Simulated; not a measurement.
**Nudged elastic band, with input and output: Si (part 2 of 2)**

The same run, continued: Si (defect cell, 15 atoms in the cell); DFT PBEsol, scalar-relativistic, plane waves, PAW, no spin polarisation; cutoff 420 eV, 3×3×3 k-mesh, Gaussian smearing of 0.02 eV. The structure derives from a Materials Project entry. It belongs to a series of runs on one base structure; here: climbing-image band for the jump of Si by 2.28 A.

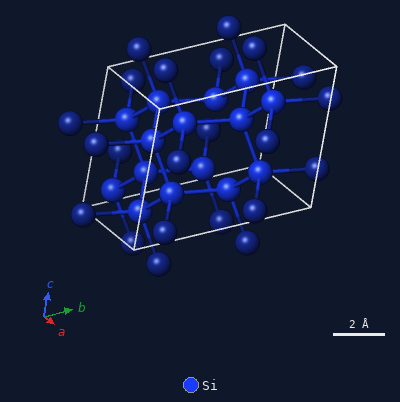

The input geometry (ball-and-stick view of the cell of the calculation, seen slightly off an axis; neighbours outside the cell are drawn fainter).

## Log, continued
```
SCF iter   1: F=—  HF=-9318.519293 eV  |F-HF|=—  |Δ(HF+E_count)|=         —  Δρ=1.61e-4  dr2=1.12e-4  ethr=1.54e-7  ⟨swp⟩=4.0  Hψ=2917  notcnv=0
preconditioner: auto → Resta (q_TF=auto, 2.063 Å⁻¹)  ε∞=5.8  [insulator: Δε(μ)=0.086 eV  Ē_g=7.356 eV  σ=0.020 eV  W_gap=1.00  n_scr=58 (ndim 8)  ℏωp=16.1 eV  f_vac=0.000  D(μ)=0.14/eV (n_scr^D=0)  ε∞_Penn≈5.8]
SCF iter   2: F=—  HF=-9318.519272 eV  |F-HF|=—  |Δ(HF+E_count)|=   2.07e-5  Δρ=9.13e-5  dr2=3.11e-5  ethr=1.54e-7  ⟨swp⟩=1.0  Hψ=630  notcnv=0
SCF iter   3: F=—  HF=-9318.519250 eV  |F-HF|=—  |Δ(HF+E_count)|=   2.24e-5  Δρ=1.10e-5  dr2=5.39e-7  ethr=5.19e-8  ⟨swp⟩=2.2  Hψ=994  notcnv=0
SCF iter   4: F=-9318.519250 eV  HF=-9318.519250 eV  |F-HF|=4.79e-9  |Δ(HF+E_count)|=   2.76e-8  Δρ=2.91e-6  dr2=5.12e-8  ethr=1.67e-10  ⟨swp⟩=5.0  Hψ=2027  notcnv=0
SCF 22 converged in 4 iterations: F = -9318.519250 eV  dr2 = 5.12e-8
NEB image 3
iter 1 solved again at ethr=2.98e-6 eV; its pass at ethr=3.10e-3 eV (dr2=1.79e-3 eV) is discarded
SCF iter   1: F=—  HF=-9319.019242 eV  |F-HF|=—  |Δ(HF+E_count)|=         —  Δρ=5.78e-4  dr2=1.93e-3  ethr=2.98e-6  ⟨swp⟩=5.6  Hψ=3094  notcnv=0
SCF iter   2: F=—  HF=-9319.018852 eV  |F-HF|=—  |Δ(HF+E_count)|=   3.91e-4  Δρ=3.29e-4  dr2=5.76e-4  ethr=2.98e-6  ⟨swp⟩=1.0  Hψ=630  notcnv=0
SCF iter   3: F=—  HF=-9319.018693 eV  |F-HF|=—  |Δ(HF+E_count)|=   1.58e-4  Δρ=4.57e-5  dr2=1.31e-5  ethr=9.60e-7  ⟨swp⟩=2.8  Hψ=976  notcnv=0
SCF iter   4: F=—  HF=-9319.018677 eV  |F-HF|=—  |Δ(HF+E_count)|=   1.67e-5  Δρ=1.67e-5  dr2=1.43e-6  ethr=2.18e-8  ⟨swp⟩=2.6  Hψ=1071  notcnv=0
SCF iter   5: F=-9319.018677 eV  HF=-9319.018677 eV  |F-HF|=1.14e-8  |Δ(HF+E_count)|=   1.19e-7  Δρ=3.32e-6  dr2=7.67e-8  ethr=1.67e-10  ⟨swp⟩=3.0  Hψ=2520  notcnv=0
SCF 23 converged in 5 iterations: F = -9319.018677 eV  dr2 = 7.67e-8
NEB image 1
NSCF: frozen V_eff on 14 k-points
NEB image 3
NSCF: frozen V_eff on 14 k-points
NEB image 2
NSCF: frozen V_eff on 14 k-points
the band table was solved once a step of the walk had ended and its energy, with any forces and stress, was formed, with the checks that follow a solve (3250 applications of the Hamiltonian). They found nothing against the state; the energy, forces and stress were not computed again (output.eigenvalues in the input reference)
NEB iter   7: max|band force component| = 5.074e-3 eV/Å  barrier→ = 0.6607 eV  barrier← = 0.6607 eV  CI = image 2  Δτ_max = 0.0000 Å  (14 SCF iters)
```

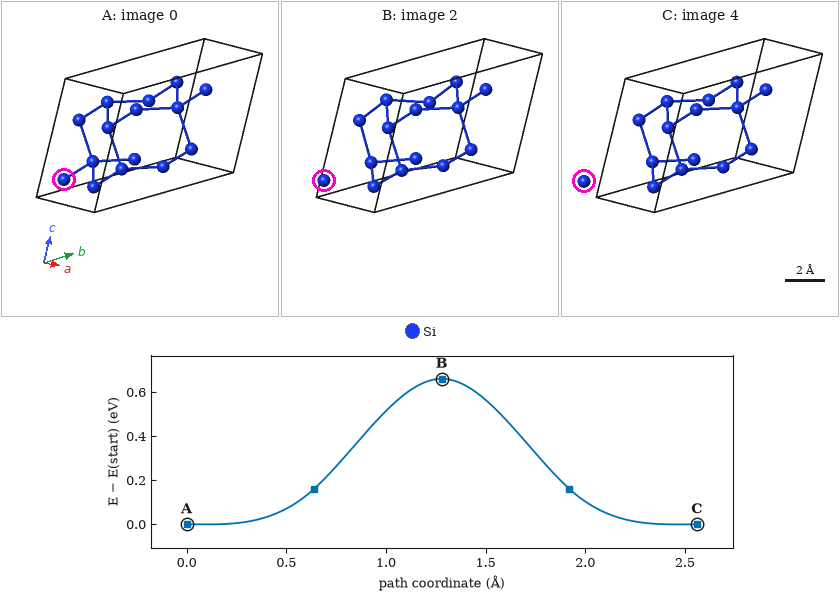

Images of the last band (counted from 0; ball-and-stick, reduced simulation cell, seen slightly off an axis), with the moving atom and its periodic copies ringed, above the energy along the path; the line is a cubic interpolation that uses the forces. The highest image is number 2, 0.661 eV above the start and 0.661 eV above the end (the climbing image); start and end have the same energy. The path is 2.56 Å long, and Si1 moves most (2.28 Å). The band converged in 7 iterations.

```
SCF converged after 4 iterations
Free energy (F): -9318.519250 eV
Harris-Foulkes:  -9318.519250 eV  (|F-HF|=4.79e-9)
Internal energy: -9318.519218 eV  (E = F + TS)
E sigma→0 (E₀):  -9318.519234 eV
Entropy (-TS):   -0.000032 eV (-0.002 meV/atom)
Fermi energy:    5.075513 eV
--- Per-component energies (eV) ---
  E_band       = 40.688634
  E_kinetic    = 579.698096
  E_local      = -414.502488  (includes V_loc(G=0)·N_el)
  E_nonlocal   = 385.618509
  E_hartree    = 105.997817
  E_xc         = -809.985609
  E_vxc        = -688.933591  (∫ρ·V_xc dr)
  E_paw        = -7479.992363  (= ΣΔE_a)
  E_vpaw       = -33.188248  (= ΣTr[D̂ρ^β])
  E_aug_tail   = 0.000096  (compensation charges beyond the density's cutoff)
  E_ewald      = -1685.826686
  E_core_change = 0.473410  (= ΣΔE_core)
  E_smearing   = -0.000032  (= −TS)
  E_closure    = -0.000000  (closes the sum)
  Σ components = -9318.519250   (vs F -9318.519250, Δ=0.00e0)
--- Forces (eV/Å), atoms counted from 1 ---
  atom   1  Si    -0.00000868    -0.00000863    -0.00000868
  atom   2  Si     0.00409555     0.00409346     0.00507100
  atom   3  Si     0.00492913     0.00313218     0.00313190
  atom   4  Si     0.00409616     0.00507162     0.00409359
  atom   5  Si     0.00313467     0.00492669     0.00313429
  atom   6  Si     0.00507271     0.00409546     0.00409515
  atom   7  Si     0.00313463     0.00313439     0.00492668
  atom   8  Si     0.00389382     0.00389097     0.00389093
  atom   9  Si    -0.00408975    -0.00408769    -0.00506968
  atom  10  Si    -0.00493331    -0.00313145    -0.00313155
  atom  11  Si    -0.00409059    -0.00507060    -0.00408786
  atom  12  Si    -0.00313395    -0.00493082    -0.00313395
  atom  13  Si    -0.00507166    -0.00408984    -0.00408934
  atom  14  Si    -0.00313423    -0.00313396    -0.00493071
  atom  15  Si    -0.00389399    -0.00389112    -0.00389129
  max |Σ_I F_I| component: 6.48e-7 eV/Å
--- Band table (eV; the first three rows and the last of 14) ---
  k-point 0: bands = ["-6.0680", "-3.8487", "-3.8487", "-3.7177", "-3.2948", "-2.0945", "-2.0945", "-1.9138", "-1.9138", "-1.6884", "-1.4994", "-1.2034", "-1.2034", "-1.1605", "0.6912", "2.7570", "2.9782", "2.9782", "3.3044", "3.3044", "3.3618", "4.3738", "4.6733", "4.6733", "5.0058", "5.0058", "5.0354", "5.0354", "5.3493", "6.1134", "6.1134", "6.2298", "6.2298", "6.4113", "6.5309", "6.9140", "7.1187", "7.1187", "7.1415", "7.1415", "7.3119", "8.2606", "8.3084", "8.3084", "8.7481"]
  k-point 1: bands = ["-5.7297", "-4.6616", "-3.7064", "-3.6407", "-3.4397", "-3.0680", "-2.7290", "-2.5152", "-0.8590", "-0.8457", "-0.8076", "-0.7181", "-0.5943", "0.1795", "1.3323", "2.0908", "2.2173", "2.4527", "2.9531", "3.1305", "3.2727", "3.3774", "3.4441", "3.4877", "4.0913", "4.4269", "4.4984", "4.5188", "4.9208", "5.1203", "6.4090", "6.4450", "6.5453", "6.7190", "7.0067", "7.3128", "7.4764", "7.7430", "7.9788", "8.1001", "8.4141", "8.4333", "8.8401", "9.0040", "9.1407"]
  k-point 2: bands = ["-5.7120", "-4.6832", "-3.7102", "-3.7102", "-3.2657", "-3.0684", "-3.0684", "-2.2531", "-0.8880", "-0.8880", "-0.7611", "-0.6552", "-0.6552", "0.3640", "1.3567", "2.0942", "2.0942", "2.4767", "2.9733", "2.9733", "3.0494", "3.3009", "3.6136", "3.6136", "3.8192", "4.3522", "4.4185", "4.4185", "5.3131", "5.3131", "6.0319", "6.0319", "6.7312", "6.7312", "6.9672", "7.7512", "7.7512", "7.8024", "8.0814", "8.3607", "8.3607", "8.6438", "8.8972", "9.1375", "9.1375"]
  k-point 13: bands = ["-5.2328", "-4.8550", "-4.5570", "-3.8121", "-3.6696", "-2.7716", "-2.6129", "-2.4488", "-1.0430", "-0.9407", "-0.5267", "0.1879", "0.6146", "1.2342", "1.6241", "1.6740", "1.8761", "1.9904", "2.2879", "2.5391", "2.8007", "3.1857", "3.2638", "3.4950", "3.5488", "3.7733", "3.7947", "4.1457", "4.6112", "4.6343", "4.7758", "6.4565", "6.9993", "7.4476", "7.7567", "8.4687", "8.5496", "8.6356", "8.9542", "9.0805", "9.2333", "9.3376", "9.4045", "9.5774", "9.6805"]
this run last wrote the band of iteration 7 to [file]
--- NEB band (5 images, 7 band iterations, 148 SCF iterations) ---
  forward barrier  = 0.660714 eV
  backward barrier = 0.660714 eV
  lagrangian_above_aufbau_ev (what the smearing adds, to first order; not taken off the barriers): saddle image -0.000003 eV, end points -0.001926 and -0.001926 eV
  climbing image's point = of an order that was not read
  energies are F+E_penalty+E_count in eV, relative to image 0
  image     s (Å)  Δ vs image 0  max|band force component| (eV/Å)
      0    0.0000      0.000000                                 —
      1    0.6398      0.161294                          3.849e-3
  *   2    1.2798      0.660714                          5.074e-3
      3    1.9198      0.161287                          3.851e-3
      4    2.5596     -0.000000                                 —
  climbing-image geometry (image 2):
  cell:  # Å, volume = 320.8848 Å³
    - [0.0, 5.4338342766, -5.4338342766]
    - [5.4338342766, 5.4338342766, 0.0]
    - [5.4338342766, 0.0, -5.4338342766]
  atoms:
    - { symbol: Si, position: [0.18750028742974395, -0.06250087156256177, 0.1875002923227333] }
    - { symbol: Si, position: [0.13131757788700024, 0.633603929032969, 0.13131753942213084] }
    - { symbol: Si, position: [0.6220165924621173, 0.12747110812138074, 0.12849572122347658] }
    - { symbol: Si, position: [0.6037609329511999, 0.6336039265542629, 0.1313175449335593] }
    - { symbol: Si, position: [0.12849578492846567, 0.1274710935706878, 0.6220165818178949] }
    - { symbol: Si, position: [0.131317592539187, 0.633603907246205, 0.6037608965799446] }
    - { symbol: Si, position: [0.6220165507241122, 0.12747109719887872, 0.6220165771426438] }
    - { symbol: Si, position: [0.6232466223419995, 0.6302601489614676, 0.6232466031177186] }
    - { symbol: Si, position: [0.24368237311484683, 0.24139616382778087, 0.24368241187811587] }
    - { symbol: Si, position: [0.7529833627691397, 0.7475290289998741, 0.24650423232754914] }
    - { symbol: Si, position: [0.7712390557101603, 0.24139618744088076, 0.24368240573009664] }
    - { symbol: Si, position: [0.2465041680192278, 0.7475290428012693, 0.7529833725376162] }
    - { symbol: Si, position: [0.2436823593913897, 0.24139620361547376, 0.7712390919889414] }
    - { symbol: Si, position: [0.752983406242435, 0.7475290450601777, 0.752983377261933] }
    - { symbol: Si, position: [0.7517533335389756, 0.2447399891812534, 0.7517533517656453] }
```

## The last band as extended XYZ (Å, eV, eV/Å)
```
15
Lattice="0.0000 5.4338 -5.4338 5.4338 5.4338 0.0000 5.4338 0.0000 -5.4338" Properties=species:S:1:pos:R:3:forces:R:3 image=0 energy=-9319.17996
Si    1.3361    1.3361   -1.3808    0.0004   0.0004   0.0004
Si    4.0977    4.0977   -1.3808   -0.0004  -0.0004   0.0004
Si    1.3592    4.0747   -4.0761   -0.0028   0.0028   0.0028
Si    4.0977    6.7699   -4.0530   -0.0004   0.0004  -0.0004
Si    4.0747    1.3592   -4.0761    0.0028  -0.0028   0.0027
Si    6.7699    4.0977   -4.0530    0.0004  -0.0004  -0.0004
Si    4.0747    4.0747   -6.7916    0.0028   0.0027  -0.0028
Si    6.7930    6.7930   -6.7916   -0.0027  -0.0028  -0.0028
Si    2.7169    2.7169   -2.7183    0.0000   0.0000   0.0080
Si    5.4352    8.1508   -5.4338   -0.0080   0.0000   0.0000
Si    2.7169    5.4324   -5.4338    0.0000   0.0080   0.0000
Si    8.1508    5.4352   -5.4338    0.0000  -0.0080   0.0000
Si    5.4324    2.7169   -5.4338    0.0080   0.0000   0.0000
Si    8.1508    8.1508   -8.1494    0.0000   0.0000  -0.0080
Si    5.4338    5.4338   -8.1508    0.0000   0.0000   0.0000
15
Lattice="0.0000 5.4338 -5.4338 5.4338 5.4338 0.0000 5.4338 0.0000 -5.4338" Properties=species:S:1:pos:R:3:forces:R:3 image=1 energy=-9319.01867
Si    1.0002    1.0002   -1.7167    0.4878   0.4878   0.4878
Si    4.0451    4.0451   -1.3327   -0.2177  -0.2177   0.1137
Si    1.4025    4.0946   -4.0562   -0.0216   0.0028   0.0028
Si    4.0451    6.8181   -4.1057   -0.2177   0.1137  -0.2177
Si    4.0946    1.4025   -4.0562    0.0028  -0.0216   0.0028
Si    6.8181    4.0451   -4.1057    0.1137  -0.2177  -0.2177
Si    4.0946    4.0946   -6.7483    0.0028   0.0028  -0.0216
Si    6.8019    6.8019   -6.7827   -0.0552  -0.0552  -0.0552
Si    2.6283    2.6283   -2.6659   -0.0473  -0.0473  -0.0666
Si    5.4669    8.1756   -5.4090    0.0692  -0.0022  -0.0022
Si    2.6283    5.4848   -5.5224   -0.0473  -0.0666  -0.0473
Si    8.1756    5.4669   -5.4090   -0.0022   0.0692  -0.0022
Si    5.4848    2.6283   -5.5224   -0.0666  -0.0473  -0.0473
Si    8.1756    8.1756   -8.1177   -0.0022  -0.0022   0.0692
Si    5.4387    5.4387   -8.1459    0.0015   0.0015   0.0015
15
Lattice="0.0000 5.4338 -5.4338 5.4338 5.4338 0.0000 5.4338 0.0000 -5.4338" Properties=species:S:1:pos:R:3:forces:R:3 image=2 energy=-9318.51925
Si    0.6792    0.6792   -2.0377    0.0000   0.0000   0.0000
Si    4.1565    4.1565   -1.4271    0.0041   0.0041   0.0051
Si    1.3909    4.0726   -4.0782    0.0049   0.0031   0.0031
Si    4.1565    6.7236   -3.9943    0.0041   0.0051   0.0041
Si    4.0726    1.3909   -4.0782    0.0031   0.0049   0.0031
Si    6.7236    4.1565   -3.9943    0.0051   0.0041   0.0041
Si    4.0726    4.0726   -6.7599    0.0031   0.0031   0.0049
Si    6.8113    6.8113   -6.7732    0.0039   0.0039   0.0039
Si    2.6358    2.6358   -2.6483   -0.0041  -0.0041  -0.0051
Si    5.4014    8.1535   -5.4310   -0.0049  -0.0031  -0.0031
Si    2.6358    5.5025   -5.5149   -0.0041  -0.0051  -0.0041
Si    8.1535    5.4014   -5.4310   -0.0031  -0.0049  -0.0031
Si    5.5025    2.6358   -5.5149   -0.0051  -0.0041  -0.0041
Si    8.1535    8.1535   -8.1832   -0.0031  -0.0031  -0.0049
Si    5.4148    5.4148   -8.1698   -0.0039  -0.0039  -0.0039
15
Lattice="0.0000 5.4338 -5.4338 5.4338 5.4338 0.0000 5.4338 0.0000 -5.4338" Properties=species:S:1:pos:R:3:forces:R:3 image=3 energy=-9319.01868
Si    0.3583    0.3583   -2.3587   -0.4878  -0.4878  -0.4878
Si    4.1640    4.1640   -1.4095    0.0473   0.0473   0.0666
Si    1.3254    4.0505   -4.1002   -0.0692   0.0022   0.0022
Si    4.1640    6.7413   -3.9868    0.0473   0.0666   0.0473
Si    4.0505    1.3254   -4.1002    0.0022  -0.0692   0.0022
Si    6.7413    4.1640   -3.9868    0.0666   0.0473   0.0473
Si    4.0505    4.0505   -6.8254    0.0022   0.0022  -0.0692
Si    6.7874    6.7874   -6.7972   -0.0015  -0.0015  -0.0015
Si    2.7472    2.7472   -2.7427    0.2177   0.2177  -0.1137
Si    5.3898    8.1315   -5.4531    0.0216  -0.0028  -0.0028
Si    2.7472    5.4081   -5.4035    0.2177  -0.1137   0.2177
Si    8.1315    5.3898   -5.4531   -0.0028   0.0216  -0.0028
Si    5.4081    2.7472   -5.4035   -0.1137   0.2177   0.2177
Si    8.1315    8.1315   -8.1948   -0.0028  -0.0028   0.0216
Si    5.4242    5.4242   -8.1604    0.0552   0.0552   0.0552
15
Lattice="0.0000 5.4338 -5.4338 5.4338 5.4338 0.0000 5.4338 0.0000 -5.4338" Properties=species:S:1:pos:R:3:forces:R:3 image=4 energy=-9319.17996
Si    0.0224    0.0224   -2.6946   -0.0004  -0.0004  -0.0004
Si    4.0754    4.0754   -1.3571    0.0000   0.0000  -0.0080
Si    1.3571    4.0754   -4.0754    0.0080   0.0000   0.0000
Si    4.0754    6.7937   -4.0754    0.0000  -0.0080   0.0000
Si    4.0754    1.3571   -4.0754    0.0000   0.0080   0.0000
Si    6.7937    4.0754   -4.0754   -0.0080   0.0000   0.0000
Si    4.0754    4.0754   -6.7937    0.0000   0.0000   0.0080
Si    6.7923    6.7923   -6.7923    0.0000   0.0000   0.0000
Si    2.6946    2.6946   -2.6946    0.0004   0.0004  -0.0004
Si    5.4331    8.1515   -5.4331    0.0028  -0.0028  -0.0027
Si    2.6946    5.4562   -5.4562    0.0004  -0.0004   0.0004
Si    8.1515    5.4331   -5.4331   -0.0028   0.0028  -0.0028
Si    5.4562    2.6946   -5.4562   -0.0004   0.0004   0.0004
Si    8.1515    8.1515   -8.1515   -0.0027  -0.0028   0.0028
Si    5.4331    5.4331   -8.1515    0.0028   0.0027   0.0028
```

The run was set up as follows.

## Input file
```yaml
crystal:
  lattice:
    - [0.0, 5.4338342766, -5.4338342766]
    - [5.4338342766, 5.4338342766, 0.0]
    - [5.4338342766, 0.0, -5.4338342766]
  atoms:
    - { symbol: Si, position: [0.1270582421, 0.1188252737, 0.1270582421] }
    - { symbol: Si, position: [0.1270582421, 0.6270582421, 0.1270582421] }
    - { symbol: Si, position: [0.6249354677, 0.1249354677, 0.125193597] }
    - { symbol: Si, position: [0.6188252737, 0.6270582421, 0.1270582421] }
    - { symbol: Si, position: [0.125193597, 0.1249354677, 0.6249354677] }
    - { symbol: Si, position: [0.1270582421, 0.6270582421, 0.6188252737] }
    - { symbol: Si, position: [0.6249354677, 0.1249354677, 0.6249354677] }
    - { symbol: Si, position: [0.6249354677, 0.625193597, 0.6249354677] }
    - { symbol: Si, position: [0.2501288271, 0.2498711729, 0.2501288271] }
    - { symbol: Si, position: [0.7498711729, 0.7501288271, 0.2501288271] }
    - { symbol: Si, position: [0.7498711729, 0.2498711729, 0.2501288271] }
    - { symbol: Si, position: [0.2501288271, 0.7501288271, 0.7498711729] }
    - { symbol: Si, position: [0.2501288271, 0.2498711729, 0.7498711729] }
    - { symbol: Si, position: [0.7498711729, 0.7501288271, 0.7498711729] }
    - { symbol: Si, position: [0.75, 0.25, 0.75] }
basis:
  ecutwfc: 420
  xc_grid: 2
kpoints:
  mp_grid: { grid: [3, 3, 3], shift: [0.0, 0.0, 0.0] }
hamiltonian:
  xc: pbesol
scf:
  occupations: { method: gaussian, width: 0.02 }
output:
  forces: true
neb:
  images: 3
  f_tol: 0.05
  max_iterations: 70
  order_check: false
  final_atoms:
    - { symbol: Si, position: [0.247941822, -0.243825466, 0.247941822] }
    - { symbol: Si, position: [0.1248712257, 0.6251287743, 0.1248712257] }
    - { symbol: Si, position: [0.6251287743, 0.1248712257, 0.1248712257] }
    - { symbol: Si, position: [0.6251287743, 0.6251287743, 0.1248712257] }
    - { symbol: Si, position: [0.1248712257, 0.1248712257, 0.6251287743] }
    - { symbol: Si, position: [0.1248712257, 0.6251287743, 0.6251287743] }
    - { symbol: Si, position: [0.6251287743, 0.1248712257, 0.6251287743] }
    - { symbol: Si, position: [0.625, 0.625, 0.625] }
    - { symbol: Si, position: [0.247941822, 0.247941822, 0.247941822] }
    - { symbol: Si, position: [0.7500644907, 0.7500644907, 0.2498065279] }
    - { symbol: Si, position: [0.756174534, 0.247941822, 0.247941822] }
    - { symbol: Si, position: [0.2498065279, 0.7500644907, 0.7500644907] }
    - { symbol: Si, position: [0.247941822, 0.247941822, 0.756174534] }
    - { symbol: Si, position: [0.7500644907, 0.7500644907, 0.7500644907] }
    - { symbol: Si, position: [0.7500644907, 0.2498065279, 0.7500644907] }
```

Command:
```bash
dft run input.yaml --threads 4 --pin off --max-ram 10240MiB --backend cpu --events-out ev --progress --plain --runs-dir out
```

## Results in brief

| quantity | value |
| --- | --- |
| outcome | converged |
| highest image above the start | 0.661 eV |
| highest image above the end | 0.661 eV |
| electrons treated | 60 |
| hardware | 4 threads of Arm Neoverse V2, 24 GiB of memory available, shared host |
| wall time | 2.2 min (CPU time 6.7 min) |
| peak memory | 1.1 GiB |

The order of the saddle point was not checked.
